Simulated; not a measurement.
A series of calculations on WC

**1. Relaxation**

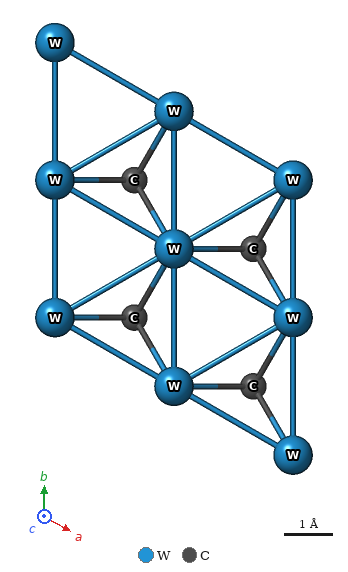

Starting structure of solid WC (set up in P-6m2). Style: ball-and-stick. Shown: the cell of the calculation, repeated 2 × 2 × 1 with one cell outlined, along the c axis.

Theory: DFT PBEsol, scalar-relativistic, plane waves, PAW.

Input file:
```yaml
crystal:
  lattice:
    - [2.9165944337, 0.0, 0.0]
    - [-1.4582972168, 2.5258448721, 0.0]
    - [0.0, 0.0, 2.83943579]
  atoms:
    - { symbol: W, position: [0.0, 0.0, 0.0] }
    - { symbol: C, position: [0.66666667, 0.33333333, 0.5] }
basis:
  ecutwfc: 420
kpoints:
  mp_grid: { grid: [18, 18, 14] }
hamiltonian:
  xc: pbesol
scf:
  occupations: { method: gaussian, width: 0.1 }
output:
  forces: true
  stress: true
  eigenvalues: true
relax:
  adjacent_minimum: "off"
  f_tol: 0.005
  max_steps: 80
  cell: { stress_tol: 0.05 }
```

Command:
```bash
dft run input.yaml --threads 1 --pin off --max-ram 2560MiB --backend cpu --events-out ev --progress --plain --runs-dir out
```

Q: Where does the relaxation end?

A: Over 3 accepted moves (4 points after the start) the energy falls by 7.2 meV per cell of the calculation. All forces vanish by symmetry, so only the cell relaxes. Pressure: −6.50 GPa at the start and −0.03 GPa at the end. At 1 point the geometry stayed and the basis and grid were re-selected for the new cell (energy shift of 0.6 meV per cell of the calculation at most each time). The atoms keep their places relative to the cell (all moves are under 0.005 Å). Cell: a = b 2.917 → 2.898 Å (−0.6 %), c 2.839 → 2.828 Å (−0.4 %). Volume −1.6 %. Among the contacts that change: W1–W1 2.917 → 2.898 Å, W1–C2 2.203 → 2.191 Å, W1–W1 (another image) 2.839 → 2.828 Å. The space group stays P-6m2 (No. 187). Cost: 46 s on 1 thread of Arm Neoverse V1 (shared host), peak memory 0.39 GiB.

**2. A change**

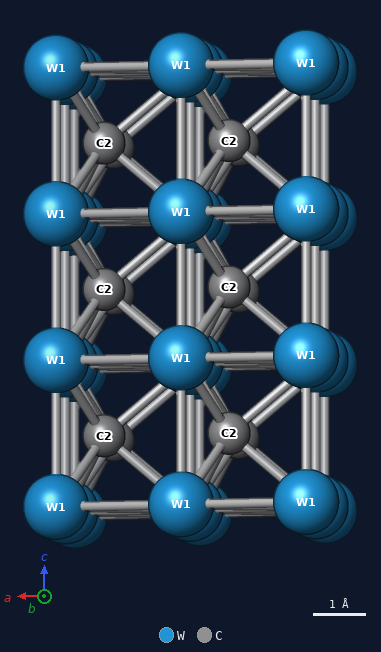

The starting point is solid WC (set up in P-6m2). The picture is a ball-and-stick view of the cell of the calculation, repeated 2 × 2 × 3 with one cell outlined, seen from a free direction.

All numbers below come from DFT PBEsol, scalar-relativistic, plane waves, PAW. (plane-wave cutoff 420 eV; k-point mesh 18 × 18 × 14; occupations gaussian; smearing width 0.1 eV; no spin polarisation)

The variant: The crystal is put under a hydrostatic pressure of 50 GPa. Cell and atoms are relaxed at that pressure.

Input
```yaml
crystal:
  lattice:
    - [2.797353031, 0.0, 0.0]
    - [-1.3986765155, 2.4225787882, 0.0]
    - [0.0, 0.0, 2.7418738024]
  atoms:
    - { symbol: W, position: [0.0, 0.0, 0.0] }
    - { symbol: C, position: [0.6666666667, 0.3333333333, 0.5] }
basis:
  ecutwfc: 420
kpoints:
  mp_grid: { grid: [18, 18, 14] }
hamiltonian:
  xc: pbesol
scf:
  occupations: { method: gaussian, width: 0.1 }
output:
  forces: true
  stress: true
  eigenvalues: true
relax:
  adjacent_minimum: "off"
  f_tol: 0.008
  max_steps: 50
  cell: { stress_tol: 0.08, p_target: 50.0 }
```

Command:
```bash
dft run input.yaml --threads 1 --pin off --max-ram 2560MiB --backend cpu --events-out ev --progress --plain --runs-dir out
```

> What does the calculation give for the changed structure?

Energy change: +140 meV per atom. The pressure goes from 0.0 to 50.0 GPa. Cell: a = b 2.898 → 2.796 Å (−3.5 %), c 2.828 → 2.750 Å (−2.7 %). Volume −9.5 %. The atoms keep their places relative to the cell (all moves are under 0.005 Å). Near-neighbour distances before and after: W–W 2.898 → 2.796 Å, W–W 2.828 → 2.750 Å, C–W 2.191 → 2.121 Å. The space group stays P-6m2 (No. 187).

Drawn alike, the variant:

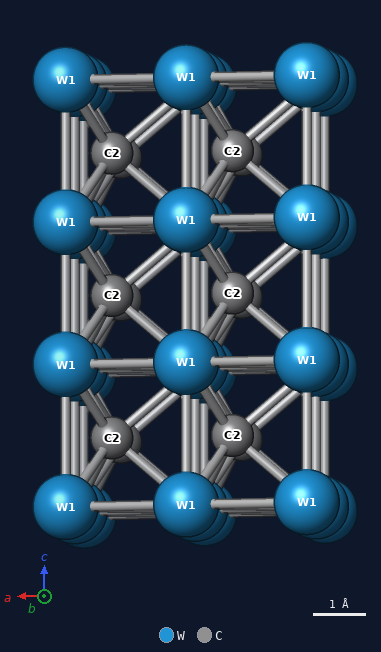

**3. Series**

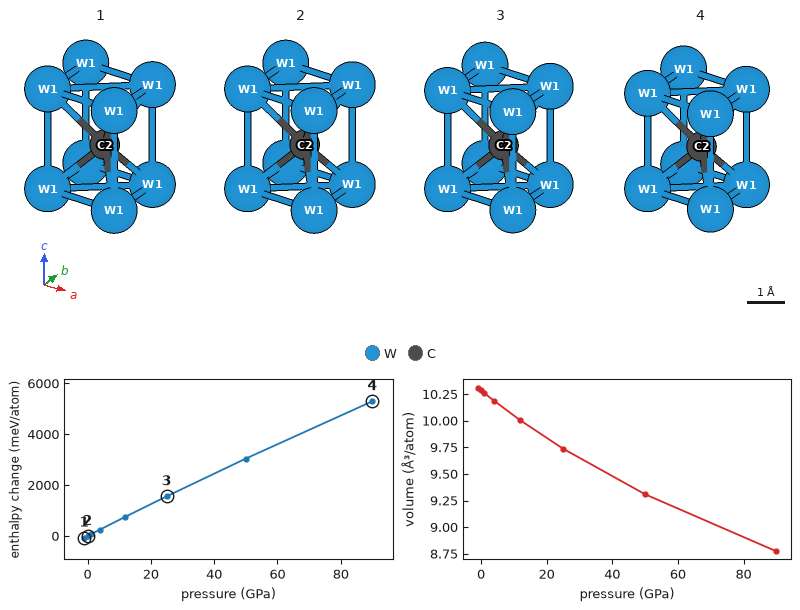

Members of a series of calculations on crystalline WC (set up in P-6m2), marked on the first curve. Style: ball-and-stick. Shown: the cell of the calculation, slightly off an axis.

All numbers below come from DFT PBEsol, scalar-relativistic, plane waves, PAW. Settings: plane-wave cutoff 420 eV; occupations gaussian; smearing width 0.1 eV; no spin polarisation. The k-mesh is chosen for each cell (18×18×14, 18×18×16).

Describe the series.

The structure is relaxed at several pressures. 1 (pressure −1.0 GPa): enthalpy change −64.3 meV/atom, volume 10.31 Å³ per atom. 2 (pressure 0.0 GPa): enthalpy change 0.0 meV/atom, volume 10.29 Å³ per atom. 3 (pressure 25.0 GPa): enthalpy change 1560 meV/atom, volume 9.74 Å³ per atom. 4 (pressure 90.0 GPa): enthalpy change 5300 meV/atom, volume 8.77 Å³ per atom. The rest compares 1 with 4. The drawn cell changes as follows: a = b 2.901 → 2.737 Å (−5.6 %), c 2.830 → 2.704 Å (−4.4 %); the volume changes by −14.9 %. Near-neighbour distances before and after: W–W 2.901 → 2.737 Å, W–W 2.830 → 2.704 Å, C–W 2.192 → 2.080 Å.
